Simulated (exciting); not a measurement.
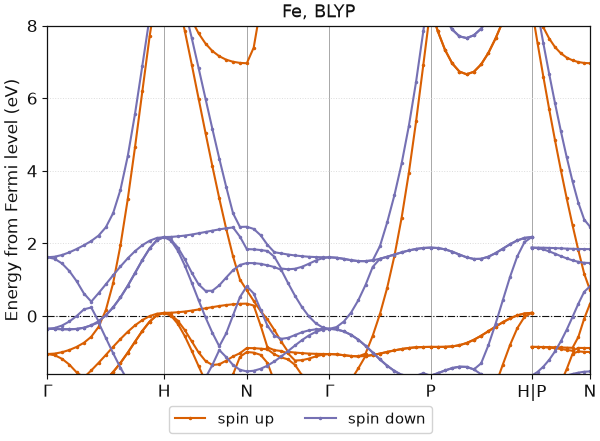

Band structure. Energies are counted from the Fermi level.

Which Bravais lattice do the labels of the path belong to?

Answer. A body-centred cubic lattice: the path Γ–H–N–Γ–P–H|P–N runs through the special points of its Brillouin zone.

System: bcc Fe, space group Im-3m (No. 229), 1 atom in the primitive cell; cubic a = 2.886 Å.

Method: BLYP, all-electron LAPW+lo, shipped species files, valence relativity iora*, collinear spin, ferromagnetic start, no spin-orbit coupling, 13×13×13 k mesh, Fermi-Dirac smearing of 0.05 eV (exciting sodium).

Does this material conduct, going by its bands?

Answer. A metal: bands cross the Fermi level along this path.

Which levels at P lie nearest to the Fermi level?

Answer. At P the nearest levels lie 0.85 eV below and 1.89 eV above the Fermi level.

The run ends ferromagnetic, with 2.19 μB a cell. Bands are joined in order of energy, so crossings between the computed points show as kinks or gaps.

Timing: the BLYP band structure behind this took 2.5 min (wall time) on one thread of Arm Neoverse V2. Command: `OMP_NUM_THREADS=1 exciting_smp`. The host was shared with other jobs, which can slow a run.
